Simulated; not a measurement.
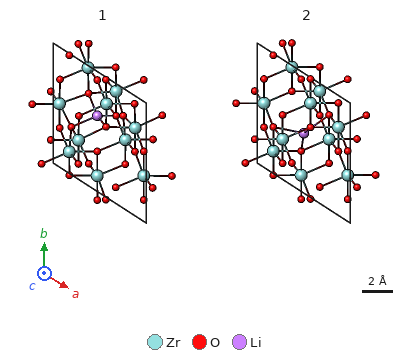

Two geometries of a defect cell of composition LiZr$_{10}$O$_{20}$, drawn at one scale. One is the start of a relaxation, the other its converged end. A ball-and-stick model of the cell of the calculation (origin shifted), seen along the c axis.

Level of theory: DFT PBE, scalar-relativistic, plane waves, PAW. Settings: plane-wave cutoff 420 eV; k-point mesh 2 × 2 × 2; occupations gaussian; smearing width 0.01 eV; mesh shifted by (0.5, 0.5, 0.5); collinear spin; atoms relaxed in a fixed cell; force threshold 0.025 eV/Å; at most 45 steps.

**Which of the two is the end point?**

Structure 1 is the relaxed one. Case: Li interstitial, charge +0, atoms relaxed at the host's cell. Over 8 accepted moves (9 points after the start) the energy falls by 1.401 eV per cell of the calculation. The largest force component goes from 2 to 0.0091 eV/Å. 1 step only repeated the SCF at the same geometry. The largest move is that of the Li atom, 1.24 Å along [−1 3 1]. Largest moves by element: Li 1.24 Å, O 0.17 Å, Zr 0.07 Å. The lattice vectors keep their values. Among the contacts that change: Li–O 3.087 → 1.940 Å, Li–O 2.141 → 3.189 Å, Li–Zr 2.599 → 3.364 Å, Li–Zr 3.480 → 2.896 Å. New near contacts form: Li–O (3.09 → 1.94 Å). Near contacts open: Li–O (2.14 → 3.19 Å). Among the angles between lasting bonds that change: Zr–O–Li 73.3° → 108.9°, Zr–O–Li 139.4° → 109.3°, Zr–O–Li 109.1° → 91.0°. The run took about 20 core-minutes on a shared host.

Limits of the set-up: the k-point mesh may be coarse for a cell with partly filled bands; the periodic images lie only 8.3 Å apart, so the values are limited by the cell's size.
